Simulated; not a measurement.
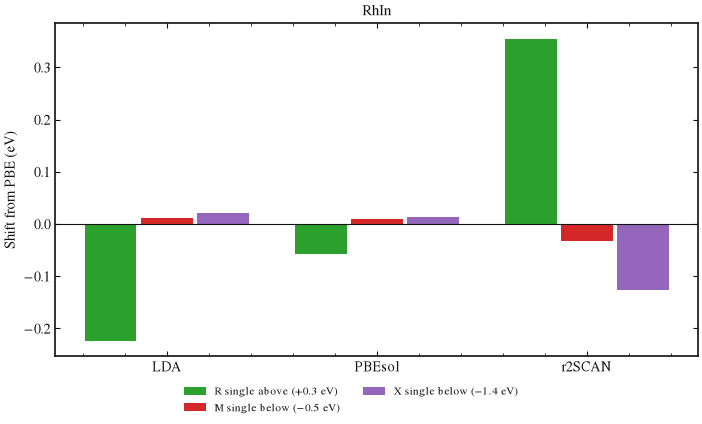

Levels near the Fermi level of CsCl-type RhIn, space group Pm-3m (No. 221), 2 atoms in the cell (cubic a = 3.196 Å), a metal, by four methods on one cell, as shifts from PBE. Each level is counted from the Fermi level of its run and named by k point, degeneracy (spin aside) and side; the legend gives its PBE energy. The cell is at 6 GPa in PBE.

### Which method departs most from PBE, and how?

r2SCAN: it moves R single above by +0.36 eV, M single below by −0.03 eV and X single below by −0.13 eV.

| method | R single above (eV) | M single below (eV) | X single below (eV) |
| --- | --- | --- | --- |
| LDA | 0.06 | −0.53 | −1.34 |
| PBE | 0.29 | −0.54 | −1.37 |
| PBEsol | 0.23 | −0.53 | −1.35 |
| r2SCAN | 0.64 | −0.57 | −1.49 |

Settings. LDA: all-electron LAPW, 8×8×8 k mesh, Fermi-Dirac smearing of 0.05 eV. PBE: all-electron LAPW, 8×8×8 k mesh, Fermi-Dirac smearing of 0.05 eV. PBEsol: all-electron LAPW, 8×8×8 k mesh, Fermi-Dirac smearing of 0.05 eV. r2SCAN: all-electron LAPW, 8×8×8 k mesh, Fermi-Dirac smearing of 0.05 eV. No run carries moments or holds spin-orbit coupling.

Spin-orbit coupling is left out, which matters for In. The k mesh is thin for a metal, so its Fermi level is uncertain. The Fermi levels are those of this mesh and smearing.

Wall times with 2 atoms in the input: PBE single point, 9.8 s; LDA single point, 10 s; PBEsol band structure, 15 s; r2SCAN single point, 15 s. They ran on one thread of Intel Xeon Platinum 8488C (Sapphire Rapids) or Intel Xeon at 2.7 GHz. The times give a sense of scale, and aren't a controlled comparison. The hosts were shared, and the program was a development build.
